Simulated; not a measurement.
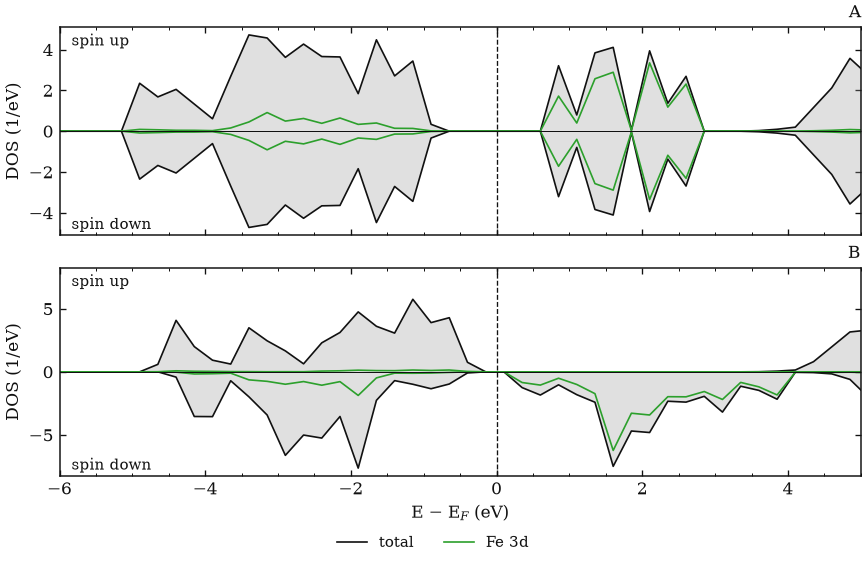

Spin-resolved densities of states of RbFeS2, space group C2/c (No. 15), 8 atoms in the cell, a database entry, rescaled, in two magnetic states on the same cell (spin down negative; each from its own Fermi level). Method: DFT with r2SCAN, PAW plane waves, Ueff = 5.98 eV on Fe d, spin-polarised, 3×3×4 k mesh, 500 eV cutoff, cold smearing of 0.017 eV.

### Which panel is which state: ferromagnetic and antiferromagnetic?

A is antiferromagnetic (net moment 0.0 μB, local moments 8.5 μB in all, gap 1.41 eV); B is ferromagnetic (net moment 10.0 μB, local moments 10.0 μB in all, gap 0.64 eV). Unequal spin channels mark a net moment; equal ones mean that moments cancel or are absent.

### Which of these states is lowest in energy?

The antiferromagnetic one; the ferromagnetic state lies 75 meV an atom higher. Other orders weren't compared here.

Of two timed runs behind this (inputs of 8 atoms), the shorter needed 97 s of wall time and the longer 2.9 min, on one thread (processor not recorded). The program was a development build.
